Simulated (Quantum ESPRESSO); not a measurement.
# Run report: NaTiO$_{2}$, projected density-of-states run (part 2 of 3)

NaTiO$_{2}$ (4 atoms in the cell); Kohn-Sham DFT of a periodic cell, PBEsol, DFT+U, GBRV 1.5 PBEsol, no spin polarisation (Quantum ESPRESSO 7.5); cutoff 612.26 eV, 8×8×8 k-mesh, fermi-dirac of 0.05 eV. The structure derives from a Materials Project entry.

Geometry of the input (Å; fractional positions):
```
1.5066  0.8698  5.3990
-1.5066  0.8698  5.3990
0.0000  -1.7397  5.3990
Ti 0.5000  0.5000  0.5000
Na 0.0000  0.0000  0.0000
O  0.2362  0.2362  0.2362
O  0.7638  0.7638  0.7638
```

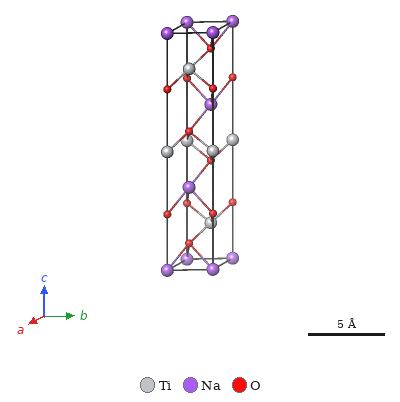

Figure 1. The input geometry (ball-and-stick view of the cell 3 times as large as that of the calculation, set on its symmetry axes, seen slightly off an axis). An atom can appear more than once, as a periodic image.

## The program's output, continued
```
     =================== HUBBARD OCCUPATIONS ===================
     ------------------------ ATOM    1 ------------------------
     Tr[ns(  1)] =   2.17163
     eigenvalues:
       0.192  0.192  0.233  0.233  0.236
     eigenvectors (columns):
      -0.000 -0.000  0.000  0.000  1.000
      -0.182 -0.382 -0.906  0.021  0.000
      -0.382  0.182 -0.021 -0.906  0.000
       0.818 -0.389 -0.010 -0.423  0.000
       0.389  0.818 -0.423  0.010  0.000
     occupation matrix ns (before diag.):
       0.236  0.000  0.000  0.000  0.000
       0.000  0.226  0.000 -0.000  0.016
       0.000  0.000  0.226  0.016  0.000
       0.000 -0.000  0.016  0.199 -0.000
       0.000  0.016  0.000 -0.000  0.199

     Number of occupied Hubbard levels =    2.1716

          k = 0.0000 0.0000 0.0000 (  1443 PWs)   bands (ev):

   -47.2585 -40.5218 -23.5674 -23.4377 -23.4377 -12.7075 -12.5428 -12.5428
    -8.7676  -7.4197   4.0043   5.9540   5.9540   7.5032   7.9505   7.9505
    12.2432  12.2432  12.8118  13.5665  15.0505  15.0505  17.4018  19.4989
    25.4569  27.2214  27.2214

          k = 0.0000-0.2028 0.0327 (  1453 PWs)   bands (ev):

   -47.2497 -40.5183 -23.5501 -23.5104 -23.4521 -12.6926 -12.5858 -12.5504
    -8.5923  -7.4604   4.2578   5.6406   6.0232   7.2087   7.6675   7.7419
    12.1923  12.4859  12.8768  14.1133  14.9035  15.0611  18.1863  19.6707
    24.5023  25.7565  27.5236

          k = 0.0000-0.4056 0.0653 (  1458 PWs)   bands (ev):

   -47.2279 -40.5099 -23.6844 -23.5065 -23.4869 -12.6873 -12.6534 -12.5687
    -8.1831  -7.5386   4.7943   5.3121   5.8698   6.1501   7.3613   7.5851
    11.9641  12.9704  13.1371  14.3000  15.1356  16.0719  19.0326  20.3171
    23.0842  24.1202  27.2215

          k = 0.0000-0.6084 0.0980 (  1467 PWs)   bands (ev):

   -47.2055 -40.5015 -23.8532 -23.5217 -23.4636 -12.7813 -12.6158 -12.5869
    -7.8452  -7.5330   4.5490   5.1812   5.7600   6.1770   7.0450   7.1505
    11.7051  13.3693  13.4204  14.7445  15.2715  17.5939  18.8162  20.3427
    22.6295  23.7224  25.4913

          k = 0.0000 0.8112-0.1307 (  1470 PWs)   bands (ev):

   -47.1959 -40.4980 -23.9220 -23.5361 -23.4458 -12.8195 -12.5997 -12.5944
    -7.7827  -7.4486   4.1882   5.2920   5.9458   6.1478   6.7207   7.1162
    11.5937  13.5222  13.5237  15.1314  15.3424  18.5343  18.8041  19.1805
    23.2297  23.9396  24.2170

          k =-0.1756-0.1014 0.0653 (  1447 PWs)   bands (ev):

   -47.2497 -40.5183 -23.5501 -23.5104 -23.4521 -12.6938 -12.5856 -12.5504
    -8.5812  -7.4722   4.2880   5.6341   6.0291   7.1761   7.6556   7.7340
    12.1932  12.4814  12.8715  14.2789  14.7792  15.0677  18.1860  19.6572
    24.3567  25.8410  27.2237

          k =-0.1756-0.3042 0.0980 (  1460 PWs)   bands (ev):

   -47.2343 -40.5123 -23.6253 -23.5217 -23.4831 -12.6684 -12.6514 -12.5676
    -8.2814  -7.5394   4.7180   5.3416   5.9604   6.4565   7.2874   7.6558
    12.3017  12.4947  13.1504  14.4377  14.8695  15.7419  18.9812  20.1187
    23.3049  24.5837  26.9788

          k =-0.1756-0.5070 0.1307 (  1464 PWs)   bands (ev):

   -47.2123 -40.5039 -23.7775 -23.5400 -23.4751 -12.7373 -12.6305 -12.5948
    -7.9010  -7.5791   4.8892   5.1471   5.6943   6.1843   6.8682   7.3446
    12.0995  12.8335  13.4956  14.5102  15.0872  17.1660  19.2724  20.6108
    22.8639  23.5084  25.7618

          k =-0.1756 0.9126-0.0980 (  1465 PWs)   bands (ev):

   -47.1963 -40.4980 -23.8820 -23.5770 -23.4461 -12.7956 -12.6183 -12.5995
    -7.7426  -7.4883   4.4451   5.1194   5.9702   6.2013   6.7125   6.8556
    11.9097  13.2412  13.5175  15.0204  15.2136  18.3447  19.2209  19.7930
    23.2398  23.5529  24.2475

          k =-0.1756 0.7098-0.0653 (  1469 PWs)   bands (ev):

   -47.1963 -40.4980 -23.8820 -23.5770 -23.4461 -12.7957 -12.6184 -12.5993
    -7.7342  -7.4975   4.4349   5.1851   5.9558   6.1717   6.7185   6.8205
    11.9271  13.2604  13.5132  15.0229  15.2625  18.2559  18.9737  20.1491
    22.8572  23.5623  24.5031

          k =-0.1756 0.5070-0.0327 (  1459 PWs)   bands (ev):

   -47.2123 -40.5039 -23.7775 -23.5400 -23.4752 -12.7378 -12.6297 -12.5948
    -7.8955  -7.5862   4.9831   5.2162   5.5026   6.2025   6.8658   7.3286
    12.1400  12.8395  13.4938  14.6473  15.1034  16.8618  19.4892  20.5452
    22.7329  23.4367  25.7908

          k =-0.1756 0.3042 0.0000 (  1454 PWs)   bands (ev):

   -47.2343 -40.5123 -23.6253 -23.5217 -23.4831 -12.6664 -12.6520 -12.5676
    -8.2987  -7.5218   4.6968   5.3509   5.9483   6.4484   7.2948   7.6891
    12.3209  12.5026  13.1434  14.5882  14.7644  15.5914  19.1639  19.9878
    23.4120  24.5109  26.9591

          k =-0.3512-0.2028 0.1307 (  1456 PWs)   bands (ev):

   -47.2279 -40.5099 -23.6845 -23.5065 -23.4869 -12.6885 -12.6532 -12.5686
    -8.1348  -7.5907   4.9470   5.1511   5.9173   6.1680   7.3380   7.5354
    11.9402  12.9615  13.0685  14.7266  15.1531  15.6312  19.3935  20.1991
    22.5949  24.1262  27.3759

          k =-0.3512-0.4056 0.1634 (  1455 PWs)   bands (ev):

   -47.2123 -40.5039 -23.7776 -23.5400 -23.4752 -12.7365 -12.6305 -12.5948
    -7.8557  -7.6275   4.8350   5.1317   5.7634   6.2520   6.8242   7.3459
    12.0715  12.7669  13.4849  14.8604  14.9691  16.7630  19.8953  20.3591
    22.2962  23.6249  26.0691

          k =-0.3512 1.0139-0.0653 (  1472 PWs)   bands (ev):

   -47.1966 -40.4979 -23.8264 -23.6337 -23.4464 -12.7617 -12.6512 -12.5993
    -7.6220  -7.6104   4.7462   5.0329   5.9622   6.1267   6.3644   7.0128
    12.4382  12.6711  13.5134  14.9117  15.2020  17.9479  19.9021  20.5854
    22.1528  23.5214  24.9449

          k =-0.3512 0.8112-0.0327 (  1486 PWs)   bands (ev):

   -47.1902 -40.4955 -23.8272 -23.6914 -23.4346 -12.7616 -12.6825 -12.5891
    -7.6176  -7.5088   4.7969   5.0332   5.6851   6.3003   6.4107   6.6194
    12.4616  13.0836  13.2288  15.0706  15.2454  18.8015  19.2096  20.9624
    22.3880  23.0851  24.2633

          k =-0.3512 0.6084 0.0000 (  1460 PWs)   bands (ev):

   -47.1967 -40.4980 -23.8263 -23.6337 -23.4464 -12.7624 -12.6516 -12.5990
    -7.6206  -7.6117   4.7437   5.1859   5.9362   6.0177   6.3854   6.9097
    12.5123  12.7409  13.5017  14.8251  15.3081  17.9871  19.4313  20.9655
    22.7312  22.9839  24.8927

          k =-0.5269-0.3042 0.1960 (  1451 PWs)   bands (ev):

   -47.2055 -40.5013 -23.8534 -23.5217 -23.4638 -12.7784 -12.6157 -12.5868
    -7.8367  -7.5449   4.3330   5.1704   6.0465   6.1892   7.1096   7.1329
    11.5517  13.3646  13.3651  15.0939  15.2921  16.6074  19.8297  20.3605
    21.9619  23.4430  26.4397

          k =-0.5269 1.1153-0.0327 (  1455 PWs)   bands (ev):

   -47.1963 -40.4978 -23.8822 -23.5770 -23.4464 -12.7926 -12.6182 -12.5986
    -7.7790  -7.4540   4.2047   5.1860   6.0845   6.2698   6.6843   7.0188
    11.7249  13.2207  13.5221  15.1440  15.2879  17.3598  19.6209  20.7930
    21.8655  23.3638  25.8795

          k =-0.5269 0.9126 0.0000 (  1466 PWs)   bands (ev):

   -47.1902 -40.4954 -23.8273 -23.6913 -23.4346 -12.7602 -12.6828 -12.5887
    -7.6357  -7.4918   4.6259   5.1409   5.7273   6.1624   6.4201   6.8387
    12.3298  13.1306  13.1969  15.1186  15.2639  18.3284  19.5830  21.4492
    21.7032  22.9688  24.7254

          k = 0.7025 0.4056-0.2614 (  1456 PWs)   bands (ev):

   -47.1959 -40.4978 -23.9223 -23.5361 -23.4461 -12.8151 -12.5982 -12.5943
    -7.8549  -7.3769   3.9114   5.2340   6.1491   6.2539   6.9800   7.1108
    11.3315  13.5213  13.5363  15.3337  15.3623  16.8902  19.3829  20.8296
    21.6173  23.6537  25.9219

          k = 0.0000 0.0000 0.0980 (  1438 PWs)   bands (ev):

   -47.2586 -40.5218 -23.5673 -23.4377 -23.4377 -12.7115 -12.5428 -12.5428
    -8.7376  -7.4509   4.0881   5.9600   5.9600   7.3404   7.9398   7.9398
    12.2451  12.2451  12.8368  13.7367  15.0575  15.0575  17.3253  19.3840
    25.4291  27.0053  27.0053

          k = 0.0000-0.2028 0.1307 (  1446 PWs)   bands (ev):

   -47.2497 -40.5183 -23.5500 -23.5104 -23.4521 -12.6974 -12.5855 -12.5504
    -8.5537  -7.5000   4.3613   5.6136   6.0284   7.1889   7.5399   7.7322
    12.1768  12.4911  12.9103  14.0786  15.0665  15.1801  17.9607  19.6434
    24.4816  25.7834  27.3458

          k = 0.0000-0.4056 0.1634 (  1448 PWs)   bands (ev):

   -47.2279 -40.5099 -23.6845 -23.5064 -23.4869 -12.6861 -12.6565 -12.5687
    -8.1668  -7.5536   4.7195   5.3561   5.9519   6.1515   7.3586   7.5505
    11.9126  12.9728  13.1642  14.0571  15.1378  16.5662  18.5825  20.5794
    23.0553  24.3568  26.9329

          k = 0.0000 1.0139-0.0653 (  1466 PWs)   bands (ev):

   -47.2055 -40.5015 -23.8532 -23.5217 -23.4636 -12.7805 -12.6165 -12.5869
    -7.8661  -7.5101   4.4738   5.1069   5.9185   6.1748   7.0895   7.1529
    11.6439  13.3692  13.4039  14.6205  15.2726  17.8484  18.7331  20.2653
    23.0273  23.8431  24.9441

          k = 0.0000 0.8112-0.0327 (  1456 PWs)   bands (ev):

   -47.1959 -40.4980 -23.9220 -23.5361 -23.4458 -12.8189 -12.5994 -12.5944
    -7.7951  -7.4363   4.1413   5.2825   5.9995   6.1480   6.7561   7.1154
    11.5563  13.5221  13.5256  15.1494  15.3453  18.0419  19.0370  19.5134
    22.8538  23.8873  24.6144

          k = 0.0000 0.6084 0.0000 (  1471 PWs)   bands (ev):

   -47.2055 -40.5015 -23.8532 -23.5217 -23.4637 -12.7810 -12.6153 -12.5869
    -7.8256  -7.5551   4.5238   5.2737   5.6978   6.1821   7.0390   7.1436
    11.7016  13.3680  13.4157  14.9352  15.2767  17.1126  19.1057  20.5619
    22.0690  23.6623  25.9953

          k = 0.0000 0.4056 0.0327 (  1462 PWs)   bands (ev):

   -47.2279 -40.5099 -23.6845 -23.5065 -23.4869 -12.6882 -12.6521 -12.5687
    -8.1711  -7.5528   4.8902   5.2260   5.8541   6.1568   7.3528   7.5801
    11.9732  12.9657  13.1010  14.6156  15.1420  15.6722  19.3970  20.1009
    22.8953  24.0400  27.4197

          k =-0.1756-0.1014 0.1634 (  1449 PWs)   bands (ev):

   -47.2497 -40.5183 -23.5499 -23.5105 -23.4521 -12.7004 -12.5851 -12.5504
    -8.5244  -7.5310   4.4456   5.5881   6.0430   7.0947   7.5267   7.7127
    12.1838  12.4803  12.8900  14.4157  14.9470  15.0825  17.9435  19.6284
    24.1543  25.9979  26.9984

          k =-0.1756-0.3042 0.1960 (  1452 PWs)   bands (ev):

   -47.2344 -40.5124 -23.6254 -23.5216 -23.4831 -12.6729 -12.6503 -12.5676
    -8.2358  -7.5855   4.7763   5.3053   5.9939   6.4907   7.2689   7.5613
    12.2615  12.4743  13.1689  14.2621  14.9525  16.1264  18.5503  20.4114
    23.0494  24.7882  26.8755

          k =-0.1756 1.1153-0.0327 (  1459 PWs)   bands (ev):

   -47.2123 -40.5039 -23.7776 -23.5400 -23.4751 -12.7363 -12.6318 -12.5949
    -7.8925  -7.5869   4.7561   5.1184   5.9026   6.1806   6.8569   7.3653
    12.0269  12.7979  13.4939  14.4323  15.0705  17.4480  19.0503  20.7895
    22.6811  23.8649  25.4048

          k =-0.1756 0.9126 0.0000 (  1472 PWs)   bands (ev):

   -47.1963 -40.4979 -23.8821 -23.5770 -23.4462 -12.7947 -12.6181 -12.5995
    -7.7615  -7.4692   4.3703   5.0958   6.0092   6.2492   6.7073   6.9317
    11.8375  13.2162  13.5230  15.0452  15.1890  18.0866  19.5883  19.7886
    22.8834  23.8379  24.2569

          k =-0.1756 0.7098 0.0327 (  1467 PWs)   bands (ev):

   -47.1963 -40.4980 -23.8820 -23.5770 -23.4462 -12.7948 -12.6184 -12.5989
    -7.7432  -7.4895   4.3543   5.2337   5.9986   6.1668   6.7181   6.8488
    11.8809  13.2625  13.5131  15.0515  15.3118  17.8280  19.1547  20.5712
    22.2370  23.5672  24.9153

          k =-0.1756 0.5070 0.0653 (  1458 PWs)   bands (ev):

   -47.2123 -40.5039 -23.7775 -23.5400 -23.4752 -12.7374 -12.6297 -12.5948
    -7.8778  -7.6051   4.9467   5.2112   5.5452   6.2254   6.8491   7.3316
    12.1270  12.8126  13.4894  14.7851  15.0710  16.6953  19.7504  20.4281
    22.4661  23.5212  25.8973

          k =-0.3512-0.2028 0.2287 (  1457 PWs)   bands (ev):

   -47.2279 -40.5099 -23.6846 -23.5065 -23.4869 -12.6879 -12.6561 -12.5686
    -8.0906  -7.6351   4.8995   5.1504   6.0513   6.1771   7.3254   7.4579
    11.8862  12.9603  13.0575  14.5099  15.1625  16.0424  18.9669  20.7065
    22.2449  24.3859  27.0025

          k =-0.3512 1.2167 0.0000 (  1450 PWs)   bands (ev):

   -47.2123 -40.5038 -23.7777 -23.5400 -23.4752 -12.7355 -12.6318 -12.5949
    -7.8435  -7.6389   4.7242   5.0909   5.9459   6.2793   6.8061   7.3568
    12.0035  12.7291  13.4832  14.7181  14.9955  17.0129  19.5465  20.7450
    22.1963  23.8230  25.6850

          k =-0.3512 1.0139 0.0327 (  1473 PWs)   bands (ev):

   -47.1966 -40.4979 -23.8265 -23.6337 -23.4465 -12.7612 -12.6510 -12.5995
    -7.6229  -7.6097   4.7677   4.9218   5.9699   6.1934   6.3593   7.0813
    12.3878  12.6191  13.5211  14.9856  15.1206  17.9526  20.1790  20.3744
    21.9918  23.8112  24.6435

          k =-0.3512 0.8112 0.0653 (  1473 PWs)   bands (ev):

   -47.1902 -40.4955 -23.8273 -23.6914 -23.4346 -12.7611 -12.6826 -12.5889
    -7.6257  -7.5012   4.7150   5.0839   5.7098   6.2219   6.4242   6.7191
    12.4067  13.0963  13.2231  15.0797  15.2641  18.5660  19.3769  21.1676
    22.0925  23.1480  24.2645

          k =-0.3512 0.6084 0.0980 (  1470 PWs)   bands (ev):

   -47.1967 -40.4980 -23.8263 -23.6337 -23.4464 -12.7622 -12.6515 -12.5991
    -7.6211  -7.6113   4.7427   5.1387   5.9516   6.0452   6.3788   6.9408
    12.4902  12.7210  13.5052  14.8495  15.2769  17.9679  19.5745  20.8529
    22.4414  23.2376  24.9256

          k = 0.8781 0.5070-0.2287 (  1457 PWs)   bands (ev):

   -47.2055 -40.5013 -23.8535 -23.5217 -23.4638 -12.7775 -12.6164 -12.5868
    -7.8589  -7.5207   4.2770   5.1122   6.1778   6.1869   7.1354   7.1483
    11.4880  13.3473  13.3646  14.9196  15.2931  16.8240  19.7100  20.3777
    22.3382  23.4581  25.8868

          k = 0.8781 0.3042-0.1960 (  1458 PWs)   bands (ev):

   -47.1963 -40.4978 -23.8822 -23.5770 -23.4463 -12.7925 -12.6181 -12.5988
    -7.7852  -7.4470   4.2071   5.1428   6.0745   6.3076   6.6839   7.0515
    11.7053  13.2018  13.5259  15.1603  15.2113  17.4706  19.6568  20.5702
    22.1581  23.3899  25.3963

          k = 0.8781 0.1014-0.1634 (  1470 PWs)   bands (ev):

   -47.1902 -40.4954 -23.8273 -23.6914 -23.4346 -12.7605 -12.6827 -12.5888
    -7.6330  -7.4944   4.6501   5.1246   5.7251   6.1746   6.4236   6.8050
    12.3522  13.1169  13.2084  15.1027  15.2686  18.3908  19.5227  21.3553
    21.8388  23.0167  24.5234

          k = 0.8781-0.1014-0.1307 (  1474 PWs)   bands (ev):

   -47.1902 -40.4955 -23.8272 -23.6914 -23.4345 -12.7619 -12.6825 -12.5892
    -7.6139  -7.5124   4.8437   5.0011   5.6732   6.3642   6.3850   6.5668
    12.4846  13.0798  13.2295  15.0700  15.2347  18.9747  19.0788  20.8665
    22.7055  22.7807  24.3460

          k = 0.7025 0.4056-0.1634 (  1465 PWs)   bands (ev):

   -47.1959 -40.4978 -23.9222 -23.5361 -23.4461 -12.8157 -12.5984 -12.5943
    -7.8457  -7.3860   3.9468   5.2417   6.1489   6.2159   6.9393   7.1116
    11.3709  13.5214  13.5344  15.2880  15.3593  17.0559  19.3222  20.6126
    21.8193  23.6882  25.7311

          k = 0.7025 0.2028-0.1307 (  1468 PWs)   bands (ev):

   -47.1963 -40.4979 -23.8821 -23.5770 -23.4463 -12.7936 -12.6183 -12.5986
    -7.7624  -7.4709   4.2620   5.2257   6.0639   6.2011   6.6997   6.9342
    11.7978  13.2459  13.5170  15.0984  15.3285  17.4844  19.4206  20.8702
    21.8138  23.4463  25.4417

          k = 0.5269 0.3042-0.0980 (  1457 PWs)   bands (ev):

   -47.2055 -40.5014 -23.8533 -23.5217 -23.4637 -12.7798 -12.6152 -12.5868
    -7.8215  -7.5606   4.4305   5.2473   5.8398   6.1872   7.0675   7.1363
    11.6388  13.3660  13.3932  15.0966  15.2853  16.7157  19.4799  20.6302
    21.7663  23.5469  26.3775

          k = 0.0000 0.0000 0.1960 (  1450 PWs)   bands (ev):

   -47.2587 -40.5218 -23.5670 -23.4377 -23.4377 -12.7211 -12.5428 -12.5428
    -8.6588  -7.5326   4.3203   5.9747   5.9747   6.9335   7.9138   7.9138
    12.2497  12.2497  12.8596  14.2295  15.0743  15.0743  17.0528  19.1498
    25.3838  26.7358  26.7358

          k = 0.0000-0.2028 0.2287 (  1451 PWs)   bands (ev):

   -47.2498 -40.5184 -23.5498 -23.5105 -23.4521 -12.7054 -12.5850 -12.5504
    -8.4803  -7.5754   4.5777   5.5292   6.0419   7.1284   7.3521   7.7102
    12.1603  12.4940  12.9380  14.1473  15.0807  15.6047  17.5004  19.6412
    24.3126  25.9372  27.0607
```

Run time: the Quantum ESPRESSO run behind this (4 atoms in its input) needed 2.7 min of wall time on 2 MPI ranks of Arm Neoverse V2. The host was shared, so the time is rough.
